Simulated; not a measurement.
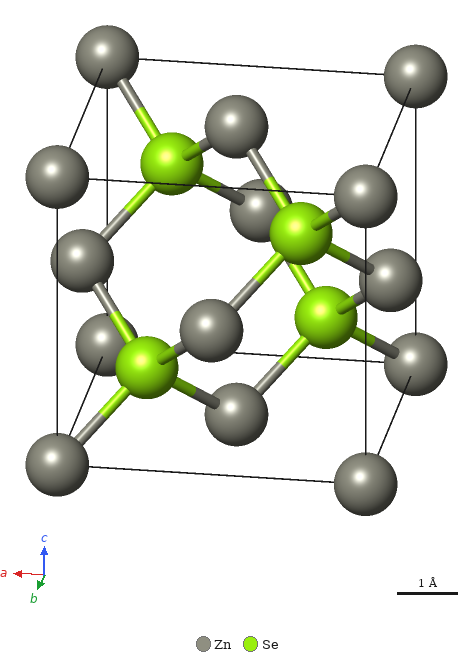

Normal modes of solid ZnSe relaxed at 25 GPa, space group F-43m (No. 216), at the zone centre. A ball-and-stick model of the conventional cell (4 times the calculation's cell), seen from a free direction. Lengths and directions refer to the drawn axes.

Level of theory: DFT PBE, scalar-relativistic, plane waves, PAW.

The input:
```yaml
crystal:
  lattice:
    - [0.0, 2.637086688, 2.637086688]
    - [2.637086688, 0.0, 2.637086688]
    - [2.637086688, 2.637086688, 0.0]
  atoms:
    - { symbol: Zn, position: [0.0, 0.0, 0.0] }
    - { symbol: Se, position: [0.75, 0.75, 0.75] }
basis:
  ecutwfc: 420
kpoints:
  mp_grid: { grid: [10, 10, 10] }
hamiltonian:
  xc: pbe
scf:
  occupations: { method: fixed }
output:
  eigenvalues: true
phonons:
  method: dfpt
  dielectric: true
  rigid_motions: translations
  eigenvectors: true
```

Run as
```bash
dft run input.yaml --threads 1 --pin off --max-ram 3072MiB --backend cpu --events-out ev --progress --plain --runs-dir out
```

Frequencies are those without the non-analytic (LO–TO) term.

List the optical modes.

Answer. The calculation's cell holds 2 atoms, so there are 3 optical modes, in 1 level. The optical modes span T₂. No level is unstable.

| level | symmetry | frequency (cm⁻¹) | activity |
| --- | --- | --- | --- |
| 1 | T₂ | 291 | infrared- and Raman-active |

The displacement patterns (one member of each degenerate set):

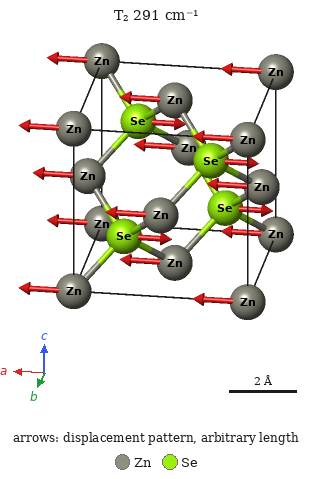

Run time: the PBE phonon run behind this needed 82 s of wall time on one thread of Intel Xeon Platinum 8488C (Sapphire Rapids), with a peak memory of 0.86 GiB. The host was shared, and the program was a development build.
